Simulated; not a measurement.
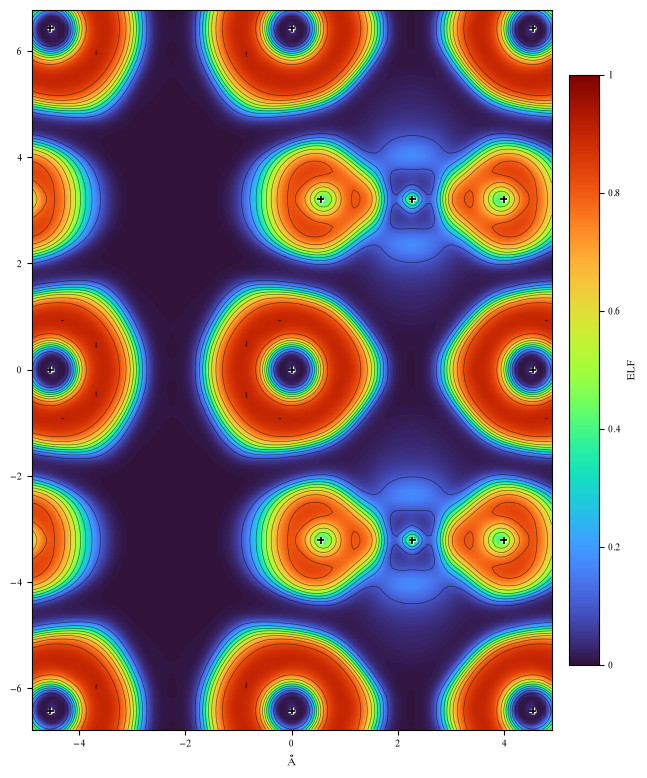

The ELF on a plane through atoms (crosses mark nuclei in the plane).

All numbers below come from DFT PBE, scalar-relativistic, plane waves, PAW.

Candidates:
A. Mg, a = 3.18 Å, b = 3.18 Å, c = 4.56 Å, α = 90.00°, β = 90.00°, γ = 90.00°. Space group I4/mmm; a cell that goes back to a database of computed crystals (as listed there, or changed since), not necessarily the ambient phase.
B. Cs2SiF6, a = 9.09 Å, b = 9.09 Å, c = 9.09 Å, α = 90.00°, β = 90.00°, γ = 90.00°. Space group Fm-3m; started from the K2TeCl6_139 prototype, which need not be the ambient phase.
C. HfO2, a = 5.10 Å, b = 5.10 Å, c = 5.10 Å, α = 90.00°, β = 90.00°, γ = 90.00°. Space group Fm-3m.

> Which candidate gave the map?

Candidate B: Cs2SiF6 on the (101) plane of the conventional cell, which holds Cs, Si and F. Si–F (1.72 Å): the ELF peaks at about 0.80 between the atoms. Cs–F (3.26 Å): the ELF is about 0.10 at the midpoint: a closed-shell, largely ionic contact.

Time and hardware: 3 timed runs behind this (PBE cell relaxation) took 1.2 to 59 s of wall time each, on 1 to 4 threads of AMD EPYC 9R45 (Zen 5) or Arm Neoverse V1. The hosts were shared, and the program was a development build.
